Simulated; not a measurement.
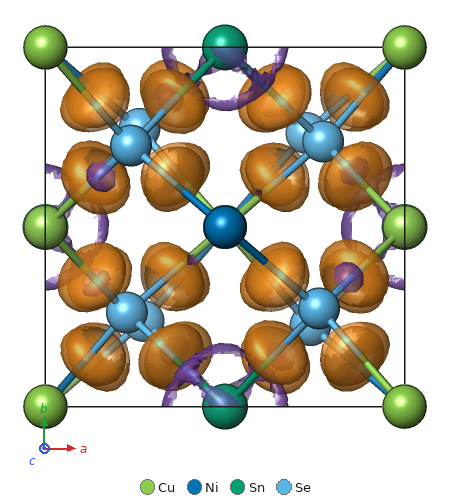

Figure. Cu₂NiSnSe₄. Deformation density (self-consistent density less superposed neutral spherical atoms): orange surfaces at +0.05 and purple ones at −0.05 e/Å³, in the conventional cell seen along the c axis (the regions close to the nuclei are left out). Cores are masked to 0.9 Å (Cu), 0.8 Å (Ni), 0.9 Å (Sn) and 0.8 Å (Se).

Space group I-4; spin-polarised. Net moment 1.7 μB in the 8-atom cell of the calculation; other magnetic orders weren't tried. r2SCAN tends to overestimate the moments of metals. The cell comes from a database of computed structures, not from a measurement.

Computed with an electronic-structure code, DFT r2SCAN, scalar-relativistic, plane waves, PAW.

In a PAW calculation such maps are meaningful between the atoms, not at the nuclei.

```xyz
16
Lattice="0.0000 -5.6408 0.0000 5.6408 0.0000 0.0000 0.0000 0.0000 11.3311" Properties=species:S:1:pos:R:3 pbc="T T T"
Cu    0.0000    0.0000    0.0000
Cu    2.8204   -2.8204    5.6656
Cu    0.0000   -2.8204    2.8328
Cu    2.8204    0.0000    8.4983
Ni    2.8204   -2.8204    0.0000
Ni    0.0000    0.0000    5.6656
Sn    2.8204    0.0000    2.8328
Sn    0.0000   -2.8204    8.4983
Se    4.3618   -1.4764    4.3765
Se    1.5414   -4.2967   10.0421
Se    1.3440   -1.5414    1.2890
Se    4.1644   -4.3618    6.9546
Se    1.2790   -4.1644    4.3765
Se    4.0994   -1.3440   10.0421
Se    4.2967   -4.0994    1.2890
Se    1.4764   -1.2790    6.9546
```

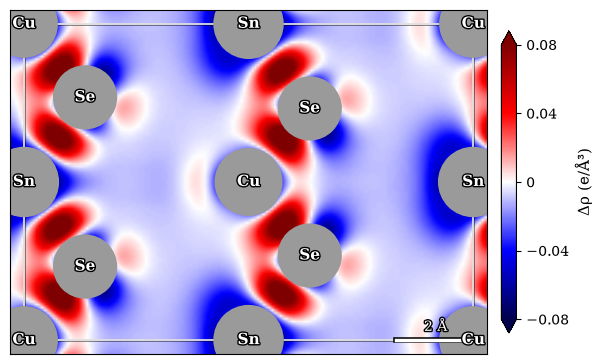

Second picture: a map on the (11̄0) plane of the conventional cell, with grey discs over the atomic cores.

### What does the deformation density say about the bonding?

Ni–Se (2.34 Å): Δρ is +0.1 e/Å³ at the midpoint, with a peak of 0.11 e/Å³ 1.0 Å from Se: a build-up of bond charge (this contact isn't in the plane drawn).
Cu–Se (2.41 Å): Δρ is +0.09 e/Å³ at the midpoint, with a peak of 0.11 e/Å³ 1.0 Å from Se: a build-up of bond charge.
Se–Sn (2.63 Å): Δρ is +0.1 e/Å³ at the midpoint, with a peak of 0.1 e/Å³ 1.2 Å from Se: bond charge of a polar bond.
Over the whole cell, outside the masked cores, the largest gain, 0.11 e/Å³, lies 1.0 Å from a selenium nucleus and 1.3 Å from a nickel one, and the largest loss lies at the edge of the masked core of Se.
The rearranged charge, half the integral of |Δρ|, is about 0.21 e an atom.
Bader charges: Cu +0.44, Ni +0.50, Sn +1.14 and Se −0.63 e.

Run time: the run behind this (8 atoms in its input) took 16 min of wall time on 2 threads of Arm Neoverse N1. Launch command: `dft run input.yaml --threads 2 --pin off --max-ram 4096MiB --backend cpu --events-out ev --progress --plain --runs-dir out`. The host was shared, and the program was a development build.
